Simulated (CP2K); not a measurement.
**MgS: 6 runs along one coordinate**

System: MgS (Fm-3m, 2 atoms in the cell).
Method: Kohn-Sham DFT of a periodic cell, LDA, GTH-PADE with UZH-TZVP basis, no spin polarisation (CP2K 2026.2).

The 6 runs differ only in the geometry, by an even scaling of the cell at fixed fractional positions. The structure derives from an entry of the Crystallography Open Database.

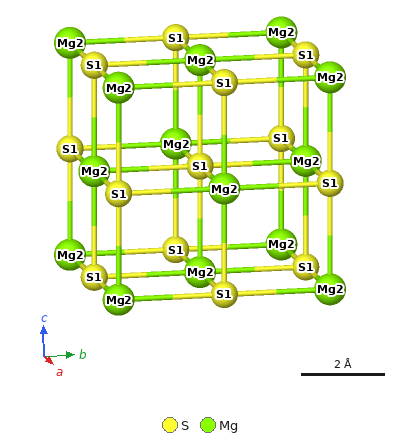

Figure 1. The structure of run 4 (ball-and-stick view of the cell 4 times as large as that of the calculation, set on its symmetry axes, seen slightly off an axis; atoms are numbered from 1 in the order of the input).

### Input of run 4
```
&GLOBAL
  PROJECT mgs_eos
  RUN_TYPE ENERGY_FORCE
  PRINT_LEVEL LOW
&END GLOBAL
&FORCE_EVAL
  METHOD QS
  STRESS_TENSOR ANALYTICAL
  &DFT
    BASIS_SET_FILE_NAME BASIS_MOLOPT_UZH
    POTENTIAL_FILE_NAME GTH_POTENTIALS
    WFN_RESTART_FILE_NAME previous-RESTART.kp
    &MGRID
      CUTOFF 1400
      REL_CUTOFF 60
      NGRIDS 4
    &END MGRID
    &QS
      METHOD GPW
      EPS_DEFAULT 1.0E-10
    &END QS
    &KPOINTS
      SCHEME MONKHORST-PACK 9 9 9
      GAMMA_CENTERED T
      SYMMETRY T
      SYMMETRY_BACKEND SPGLIB
    &END KPOINTS
    &SCF
      SCF_GUESS RESTART
      EPS_SCF 1.0E-6
      MAX_SCF 100
      ADDED_MOS 10
      CHOLESKY OFF
      EPS_EIGVAL 1.0E-7
      &DIAGONALIZATION ON
        ALGORITHM STANDARD
      &END DIAGONALIZATION
      &MIXING ON
        METHOD BROYDEN_MIXING
        ALPHA 0.4
        BETA 1.5
        NBUFFER 8
      &END MIXING
      &SMEAR ON
        METHOD FERMI_DIRAC
        ELECTRONIC_TEMPERATURE 116.05
      &END SMEAR
    &END SCF
    &XC
      &XC_FUNCTIONAL
        &LDA_X
        &END LDA_X
        &LDA_C_PW
        &END LDA_C_PW
      &END XC_FUNCTIONAL
    &END XC
    &PRINT
      &KPOINTS ON
      &END KPOINTS
      &MULLIKEN ON
      &END MULLIKEN
      &MO ON
        ENERGIES T
        OCCUPATION_NUMBERS T
        &EACH
          QS_SCF 0
        &END EACH
        ADD_LAST NUMERIC
      &END MO
    &END PRINT
  &END DFT
  &SUBSYS
    &CELL
      A 3.7036555750 0.0000000000 0.0000000000
      B 1.8518277876 3.2074598149 0.0000000000
      C 1.8518277876 1.0691532716 3.0240221140
      PERIODIC XYZ
    &END CELL
    &COORD
      SCALED
      S   0.5000000000 0.5000000000 0.5000000000
      Mg  0.0000000000 0.0000000000 0.0000000000
    &END COORD
    &KIND S
      BASIS_SET TZVP-MOLOPT-PBE-GTH-q6
      POTENTIAL GTH-PADE-q6
    &END KIND
    &KIND Mg
      BASIS_SET TZVP-MOLOPT-PBE-GTH-q10
      POTENTIAL GTH-PADE-q10
    &END KIND
    &PRINT
      &ATOMIC_COORDINATES ON
      &END ATOMIC_COORDINATES
      &CELL ON
      &END CELL
    &END PRINT
  &END SUBSYS
  &PRINT
    &FORCES ON
    &END FORCES
    &STRESS_TENSOR ON
    &END STRESS_TENSOR
  &END PRINT
&END FORCE_EVAL
```

Command:
```bash
OMP_NUM_THREADS=1 cp2k.psmp -i mgs_eos.inp -o mgs_eos.out
```

Lattice vectors (Å) and fractional positions of run 4:
```
   3.703656    0.000000    0.000000
   1.851828    3.207460    0.000000
   1.851828    1.069153    3.024022
S   0.500000  0.500000  0.500000
Mg  0.000000  0.000000  0.000000
```

Run 5 differs from it as follows:
```diff
-      A 3.7036555750 0.0000000000 0.0000000000
-      B 1.8518277876 3.2074598149 0.0000000000
-      C 1.8518277876 1.0691532716 3.0240221140
+      A 3.7277059605 0.0000000000 0.0000000000
+      B 1.8638529803 3.2282880597 0.0000000000
+      C 1.8638529803 1.0760960199 3.0436591715
```

### Results, with one run withheld

```csv
run,volume per atom (Å³),"free energy per atom, from the lowest run given (meV)",pressure (GPa),gap on the mesh (eV)
1,16.553,7.33,3.59,2.74
2,16.905,1.55,1.70,2.69
3,17.257,0.00,−0.02,2.65
4,17.962,6.73,−2.94,2.57
5,18.314,?,?,?
6,18.666,25.08,−5.32,2.48
```

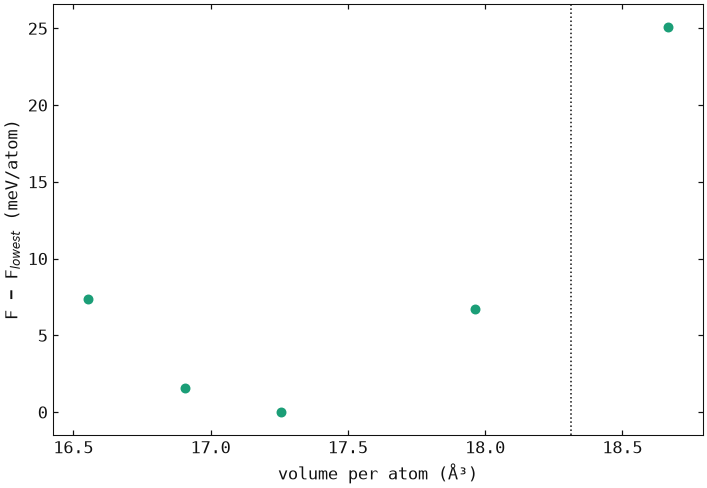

Figure 2. Free energy per atom of the runs given; the dotted line marks run 5.

Fit the runs given and predict run 5.

A cubic polynomial in V^(−2/3) (the Birch–Murnaghan form), fitted to the 5 runs given, misses them by at most 0.09 meV per atom. With x = V^(−2/3) − 0.14869 Å⁻², it reads F = 0.45088 − 957.75 x + 4.261e+05 x² + 3.9162e+05 x³ (meV per atom). At run 5 it gives 14.63 meV per atom, and the run itself gives 14.60. The slope of the fit gives a pressure −dF/dV of −4.19 GPa there, and the run prints −4.19 GPa. The fit has its minimum at 17.246 Å³ per atom, where V d²F/dV² gives 79.2 GPa: the bulk modulus at this level, since symmetry fixes the shape and the positions. The gap on the mesh goes, without turning, from 2.74 eV in run 1 to 2.48 eV in run 6; run 5 has 2.52 eV. These are gaps of this functional on this mesh, which can miss the band edges; they aren't the measured gap.

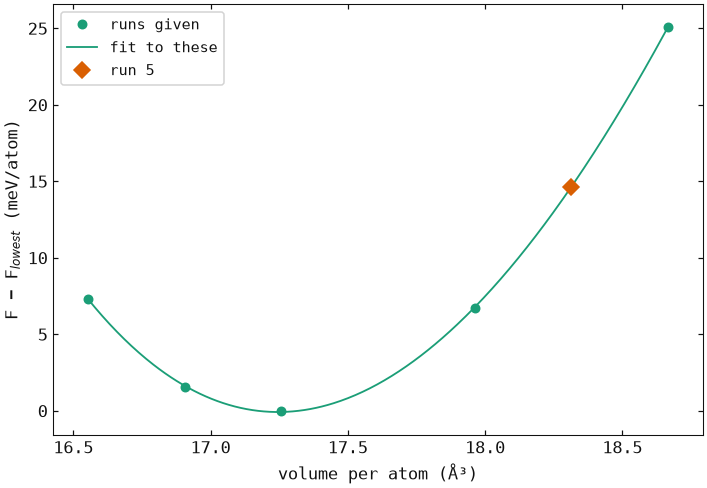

Figure 3. The fit and the withheld run.

### Some lines of the output (run 5)
```
[...]
 MO| Band gap:            0.186321 a.u.          5.070042 eV
 MO| Band gap:            0.219430 a.u.          5.970987 eV
 MO| Band gap:            0.206510 a.u.          5.619413 eV
 MO| Band gap:            0.172648 a.u.          4.697988 eV
 MO| Band gap:            0.151459 a.u.          4.121416 eV
 MO| Band gap:            0.160591 a.u.          4.369904 eV
 MO| Band gap:            0.185272 a.u.          5.041503 eV
 MO| Band gap:            0.211306 a.u.          5.749933 eV
 MO| Band gap:            0.213626 a.u.          5.813048 eV
 MO| Band gap:            0.213488 a.u.          5.809307 eV
 MO| Band gap:            0.232209 a.u.          6.318722 eV
 MO| Band gap:            0.201035 a.u.          5.470429 eV
 MO| Band gap:            0.191723 a.u.          5.217054 eV
 MO| Band gap:            0.215140 a.u.          5.854244 eV
```

Run times: 6 timed runs behind this (LDA single point; inputs of 2 atoms) needed 19 to 27 s of wall time each (median 23 s), on one thread of Arm Neoverse V2. The hosts were shared with other jobs.
